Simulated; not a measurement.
# Band-structure calculation of MgO

The run: band-structure calculation of MgO (I4/mmm, 2 atoms in the cell). Method and program: DFT, r2SCAN, plane waves, PAW, no spin polarisation.

The structure derives from an entry of the Crystallography Open Database. The geometry comes from this level: r2SCAN (a point of a series of strains). It belongs to a series of runs on one base structure; here: biaxial_xy strain -3.4%.

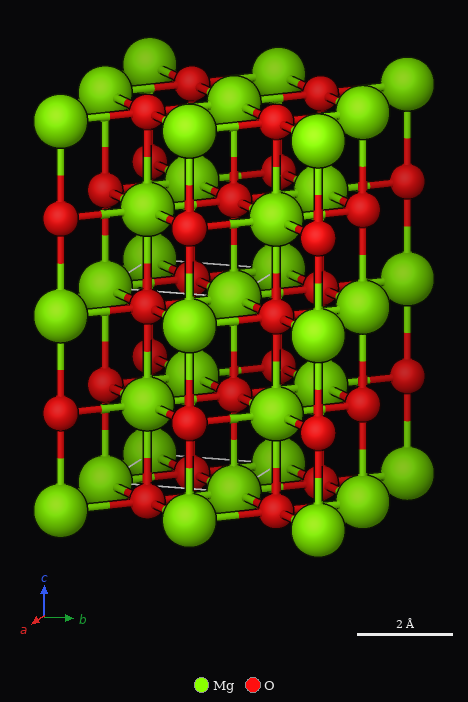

Fig. 1: The structure (ball-and-stick view of the cell 2 times as large as that of the calculation, set on its symmetry axes, repeated 2 × 2 × 2, seen slightly off an axis). Near neighbours in the crystal (not all of them lie inside the picture): Mg has 6 O at 2.03 to 2.10 Å; O has 6 Mg at 2.03 to 2.10 Å.

**Summary**

| quantity | value |
| --- | --- |
| outcome | converged |
| space group (tolerance 0.01 Å) | I4/mmm (139) |
| electrons treated | 16 |
| free energy | −2498.2733 eV |
| Fermi energy | 8.708 eV |
| gap on the k-point mesh | 6.37 eV |
| pressure | 13.79 GPa |
| largest force (length of the vector) | under 0.001 eV/Å |
| hardware | 4 threads of Intel Xeon (Granite Rapids), 64 GiB of memory available, shared host |
| wall time | 0.96 s (CPU time 2.9 s) |
| peak memory | 0.39 GiB |

**Input file**
```yaml
crystal:
  lattice:
    - [0.0, 2.0306943129, 2.1021680257]
    - [2.0306943129, 0.0, 2.1021680257]
    - [2.0306943129, 2.0306943129, 0.0]
  atoms:
    - { symbol: Mg, position: [0.0, 0.0, 0.0] }
    - { symbol: O, position: [0.5, 0.5, 0.5] }
kpoints:
  mp_grid: { grid: [10, 10, 10] }
  band_path:
    path:
      - [0.0, 0.0, 0.0]
      - [0.5, 0.0, 0.5]
      - [0.625, 0.25, 0.625]
      - [0.375, 0.375, 0.75]
      - [0.5, 0.5, 0.5]
      - [0.5, 0.25, 0.75]
    npoints: 1
hamiltonian:
  xc: r2scan
scf:
  occupations: { method: fixed }
  n_extra_bands: 4
output:
  forces: true
  stress: true
  eigenvalues: true
```

Launched with:
```bash
dft run input.yaml --threads 4 --pin off --max-ram 5529MiB --backend cpu --events-out ev --progress --plain --runs-dir out
```

**Output**
```
scf.n_extra_bands = 4 over 8 filled bands (N_el = 16.0): the run solves 12 bands
Engine: dft, x86_64-unknown-linux-gnu
Pseudopotentials: kind: paw
Pseudopotential: Mg, paw, valence charge 10, recommended cutoff 500 eV (meta_gga), Mg.paw
Pseudopotential: O, paw, valence charge 6, recommended cutoff 500 eV (meta_gga), O.paw
Functional definition: r2SCAN
  parameter k0 = 0.174
  parameter k1 = 0.065
  parameter a1 = 4.9479
  exchange = r2scan_x(k0 = k0, k1 = k1, a1 = a1)
  correlation = r2scan_c
Crystal: 2 atoms, lattice volume = 17.338 Å³
Basis set: ecut = 500 eV, 427 PW (Γ), exchange–correlation on 96×96×96 points (64 copies of the dense FFT grid, shifted against one another)
Bands: 12, of which v1, the nominal top of the filled ones, is band 8 counted from 1 (7 counted from 0)
Symmetry: 16 space group operations
Space group: I4/mmm (ITA 139), of the structure as read, at distance tolerance 2.6e-5 Å
k-points: 102 of 1000
Non-local potential: Mg, projectors of the file, l = 0: 3, l = 1: 2, l = 2: 1
Non-local potential: O, projectors of the file, l = 0: 2, l = 1: 2, l = 2: 1
PAW form: soft (Blöchl's): semilocal exchange-correlation on the pseudo side does not see the compensation charge
PAW frozen core: Mg, regenerated for the run's functional (the file was generated under x = pbe(κ = 0.804, μ = 0.2195149727645171), c = pbe(β = 0.06672455060314922))
PAW frozen core: O, regenerated for the run's functional (the file was generated under x = pbe(κ = 0.804, μ = 0.2195149727645171), c = pbe(β = 0.06672455060314922))
PAW one-centre angular grid: Mg, 302 points (default); XC on 224 Gauss nodes
PAW one-centre angular grid: O, 302 points (default); XC on 160 Gauss nodes
Initial density: superposition of atomic densities (neutral atoms: chi_scale 0, normalization atom), corrected by the library's trained network
Initial wavefunctions: pseudopotential atomic-orbital guess
Functional: x = r2scan, c = r2scan; τ floored in thin density (d = 2e-4 eV/Å³)
SCF iter   1: F=—  HF=-2498.179691 eV  |F-HF|=—  |Δ(HF+E_count)|=         —  Δρ=9.77e-3  dr2=8.03e-3  dr2_τ=8.35e-2  ethr=1.77e-3  ⟨swp⟩=4.8  Hψ=6490  notcnv=0  defer=177
preconditioner: auto → none  [insulator: Δε(μ)=6.256 eV  Ē_g=20.898 eV  n_scr=8 (ndim 8)  ℏωp=25.2 eV  f_vac=0.000  ε∞_Penn≈2.5]
SCF iter   2: F=—  HF=-2498.273204 eV  |F-HF|=—  |Δ(HF+E_count)|=   9.35e-2  Δρ=4.54e-3  dr2=1.68e-3  dr2_τ=1.54e-4  ethr=5.02e-5  ⟨swp⟩=3.0  Hψ=3240  notcnv=0  defer=204
SCF iter   3: F=—  HF=-2498.273298 eV  |F-HF|=—  |Δ(HF+E_count)|=   9.41e-5  Δρ=1.37e-3  dr2=1.13e-4  dr2_τ=1.69e-5  ethr=1.05e-5  ⟨swp⟩=2.7  Hψ=1823  notcnv=0  defer=204
SCF iter   4: F=—  HF=-2498.273297 eV  |F-HF|=—  |Δ(HF+E_count)|=   1.49e-6  Δρ=7.16e-4  dr2=7.63e-5  dr2_τ=1.03e-5  ethr=7.07e-7  ⟨swp⟩=2.0  Hψ=1829  notcnv=0  defer=201
SCF iter   5: F=—  HF=-2498.273273 eV  |F-HF|=—  |Δ(HF+E_count)|=   2.35e-5  Δρ=3.70e-5  dr2=6.16e-8  dr2_τ=2.96e-8  ethr=4.77e-7  ⟨swp⟩=2.0  Hψ=1670  notcnv=0  defer=67
SCF iter   6: F=-2498.273273 eV  HF=-2498.273273 eV  |F-HF|=3.61e-9  |Δ(HF+E_count)|=   1.38e-7  Δρ=1.12e-5  dr2=6.20e-9  dr2_τ=1.78e-9  ethr=3.85e-10  ⟨swp⟩=4.5  Hψ=6082  notcnv=0
SCF 1 converged in 6 iterations: F = -2498.273273 eV  dr2 = 6.20e-9
  greatest PAW one-centre occupation: 1.000 electrons in one spin orbital (limit 2), on the Mg atom at site 0 (counted from 0), in its partial waves of l = 0
NSCF: frozen V_eff on 6 k-points
SCF converged after 6 iterations
Free energy (F): -2498.273273 eV
Harris-Foulkes:  -2498.273273 eV  (|F-HF|=3.61e-9)
Internal energy: -2498.273273 eV  (E = F + TS)
E sigma→0 (E₀):  -2498.273273 eV
Fermi energy:    8.707859 eV
--- Per-component energies (eV) ---
  E_band       = -296.358666
  E_kinetic    = 258.955767
  E_local      = -1558.625150  (includes V_loc(G=0)·N_el)
  E_nonlocal   = 142.698253
  E_hartree    = 539.967972
  E_xc         = -103.999954
  E_vxc        = -149.979577  (∫ρ·V_xc dr)
  E_paw        = -455.829582  (= ΣΔE_a)
  E_vpaw       = -78.945648  (= ΣTr[D̂ρ^β])
  E_aug_tail   = 0.000997  (compensation charges beyond the density's cutoff)
  E_vtau       = 9.600689  (kinetic-family band-sum trace: ∫τ·v_τ [+ j·A + Jᵃ·Aᵃ] dr)
  E_ewald      = -1321.383427
  E_core_change = -0.058149  (= ΣΔE_core)
  E_smearing   = -0.000000  (= −TS)
  E_closure    = -0.000000  (closes the sum)
  Σ components = -2498.273273   (vs F -2498.273273, Δ=0.00e0)
--- Forces (eV/Å), atoms counted from 1 ---
  atom   1  Mg     0.00000000     0.00000000     0.00000000
  atom   2  O      0.00000000    -0.00000000    -0.00000000
  max |Σ_I F_I| component: 2.52e-29 eV/Å
--- Stress (GPa, compression-positive) ---
       17.218303       0.000000      -0.000000
        0.000000      17.218303      -0.000000
       -0.000000      -0.000000       6.927890
  P = ⅓ Tr σ = 13.7882 GPa (137.882 kbar)
--- Band table (eV; the first three rows and the last of 102) ---
  k-point 0: bands = ["-65.9782", "-31.0647", "-31.0426", "-31.0426", "-9.9338", "8.6487", "8.6487", "8.7079", "15.0763", "25.6820", "26.0760", "26.0760"]
  k-point 1: bands = ["-65.9770", "-31.0699", "-31.0500", "-31.0433", "-9.8104", "8.0198", "8.5767", "8.6034", "15.6861", "24.6814", "26.0880", "26.3640"]
  k-point 2: bands = ["-65.9741", "-31.0932", "-31.0598", "-31.0450", "-9.4709", "6.6307", "8.3841", "8.3938", "16.8866", "23.2069", "26.6404", "27.0385"]
  k-point 101: bands = ["-65.9639", "-31.1577", "-31.0760", "-31.0760", "-8.2916", "4.1954", "7.3077", "7.3077", "19.0695", "20.7346", "23.5136", "30.5674"]
```

**File bands.tsv**
```
# k_distance	band_0	band_1	band_2	band_3	band_4	band_5	band_6	band_7	band_8	band_9	band_10	band_11
# fermi_ev = 8.707859
# lock_threshold_ev = 1e-6
# [0, 0, 0] at k_distance = 0.000000
# [0.5, 0, 0.5] at k_distance = 1.547053
# [0.625, 0.25, 0.625] at k_distance = 2.084801
# [0.375, 0.375, 0.75] at k_distance = 3.026882
# [0.5, 0.5, 0.5] at k_distance = 3.952906
# [0.5, 0.25, 0.75] at k_distance = 5.028402
# levels_relative_to = fermi_ev
# free_energy_ev = -2498.273273
# largest_residual_norms_ev = 1.960e-4 6.029e-4 5.813e-4 5.278e-4 7.878e-4 7.422e-4 6.382e-4 7.704e-4 4.115e-4 8.522e-4 1.102e-3 1.319e-3
0.000000	-74.686016	-39.772542	-39.750448	-39.750448	-18.641701	-0.059173	-0.059173	0.000000	6.368424	16.974100	17.368115	17.368115
1.547053	-74.669770	-39.847447	-39.807392	-39.794889	-16.891852	-4.371553	-1.672662	-1.454986	9.985725	11.926568	15.274410	21.075257
2.084801	-74.670343	-39.830737	-39.826098	-39.790123	-16.868922	-3.759629	-2.955505	-1.351190	11.304055	13.815006	14.489916	20.218408
3.026882	-74.671544	-39.848838	-39.814688	-39.774197	-16.919604	-3.862289	-2.940532	-1.218378	11.643202	13.959712	14.088924	20.703791
3.952906	-74.674276	-39.875379	-39.778668	-39.757525	-17.143106	-4.982829	-0.848765	-0.759525	9.288178	14.664695	17.871419	18.685724
5.028402	-74.670728	-39.836295	-39.815503	-39.793443	-16.854508	-3.262974	-3.151109	-2.012275	13.013372	13.446357	14.355483	17.942627
```

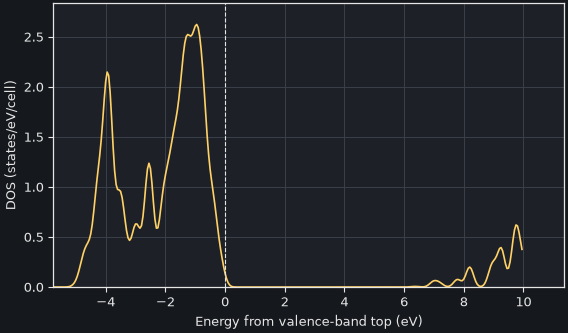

Fig. 2: Density of states (the curve is built from the levels of the k mesh with Gaussians 0.3 eV wide, which also blur the band edges), with energies from the valence-band top. There is a gap of 6.37 eV on the k-point mesh. Small ripples come from the finite k-point mesh.
